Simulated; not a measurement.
```cif
data_structure
_symmetry_space_group_name_H-M 'P 1'
_symmetry_Int_Tables_number 1
_cell_length_a 4.4214
_cell_length_b 4.4214
_cell_length_c 4.4214
_cell_angle_alpha 90.000
_cell_angle_beta 90.000
_cell_angle_gamma 90.000
_cell_volume 86.44
loop_
_atom_site_label
_atom_site_type_symbol
_atom_site_fract_x
_atom_site_fract_y
_atom_site_fract_z
_atom_site_occupancy
Nb1 Nb 0.50000 0.00000 0.00000 1
Nb2 Nb 0.00000 0.50000 0.00000 1
Nb3 Nb 0.00000 0.00000 0.50000 1
Nb4 Nb 0.50000 0.50000 0.50000 1
N1 N 0.00000 0.00000 0.00000 1
N2 N 0.50000 0.50000 0.00000 1
N3 N 0.50000 0.00000 0.50000 1
N4 N 0.00000 0.50000 0.50000 1
```

Space group Fm-3m; PAW files of the earlier set (soft_1).

All numbers below come from an electronic-structure code, DFT PBE, scalar-relativistic, plane waves, PAW.

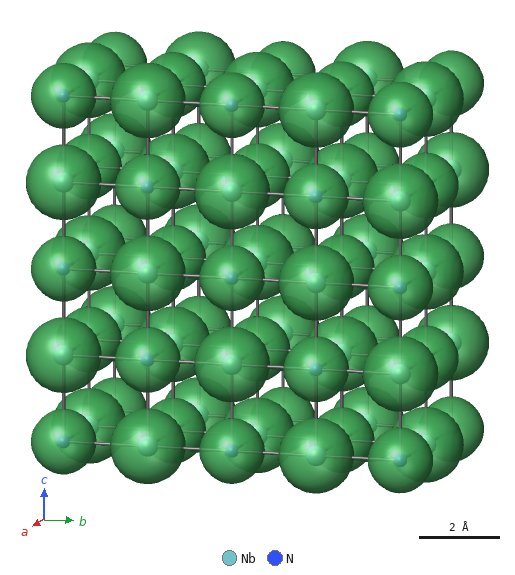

NbN. Isosurface of the valence pseudo-density at 0.8 e/Å³ (green), seen slightly off an axis. Sticks mark near contacts.

Q: Which contacts does the surface bridge?

A: At this value the density breaks into separate islands; it holds about 70 % of the electrons treated as valence (semicore included). It bridges none of the near contacts. It is pinched off along the sampled Nb–N (2.21 Å) contacts. On the grid the lowest density along these lines, outside the cores, is 0.53 e/Å³ (Nb–N, 2.21 Å).

Q: Does the calculation make it a metal, or give it a gap?

A: It has no gap at the Fermi level in this calculation; for some compounds with open d or f shells that is a failure of the functional, or of the magnetic order tried, and not a property.

Run time: the PBE cell relaxation behind this (2 atoms in its input) took 16 s of wall time on one thread of Intel Xeon Platinum 8488C (Sapphire Rapids), with a peak memory of 0.41 GiB. The command was `dft run input.yaml --threads 1 --pin off --max-ram 3072MiB --backend cpu --events-out ev --progress --plain --runs-dir out`. The host was shared, so the time is rough. The program was a development build.
